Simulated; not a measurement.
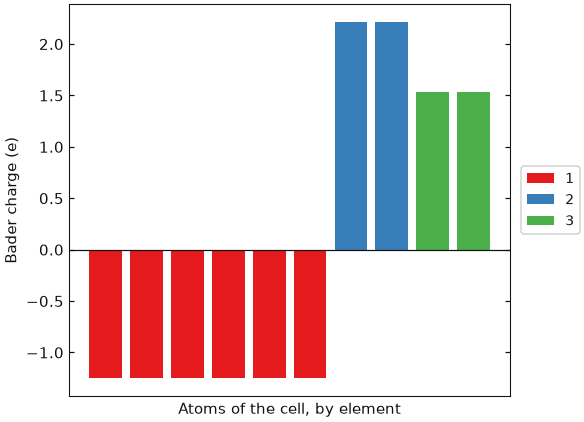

Bader charges of the atoms (positive: electrons lost).

System: BaTiO3, space group Amm2, 10 atoms in the cell.

DFT with PBE, PAW plane waves, no spin polarisation, 6×6×6 k mesh, 420 eV cutoff, Fermi-Dirac smearing of 0.041 eV.

> Which number is which element?

1 is O; 2 is Ti; 3 is Ba. The Bader charges are Ti +2.21 e, Ba +1.53 e and O −1.25 e.

The run behind this (10 atoms in its input) took 2.4 min of wall time on one thread of Arm Neoverse V1. The host was shared with other jobs. The program was a development build.
